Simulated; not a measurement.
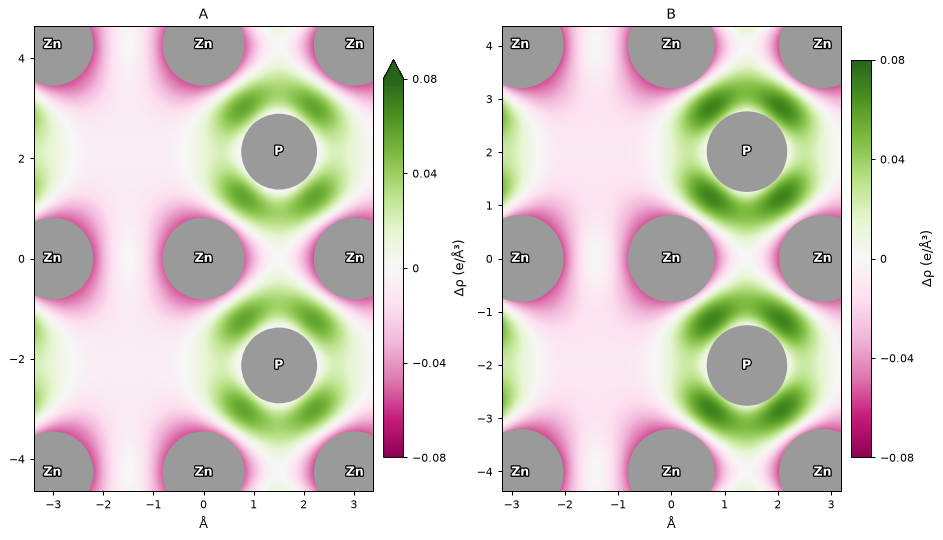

Zn3P2: deformation density on the (011) plane of the conventional cell at two volumes, with the same fractional coordinates and one colour scale. Grey discs cover the cores.

Space group Pn-3m.

Level of theory: DFT PBE, scalar-relativistic, plane waves, PAW.

**Which panel is the larger cell, by how much, and what changes?**

A is the larger cell: A has 120 % of the volume of B.
- From B to A, P–Zn goes from 2.46 to 2.61 Å, and Δρ at its midpoint from +0.06 to +0.05 e/Å³.
- The pressure is 1.1 GPa in B and −7.9 GPa in A.
- Bader charges in B: Zn +0.61 and P −0.92 e; in A: Zn +0.59 and P −0.89 e.
- The rearranged charge is 0.19 e an atom in B and 0.19 e in A.

Cost: of two timed runs behind this (inputs of 10 atoms), the shorter took 47 s of wall time and the longer 49 s, on 2 threads of Arm Neoverse V2. The hosts were shared, so the times are rough. The program was a development build.
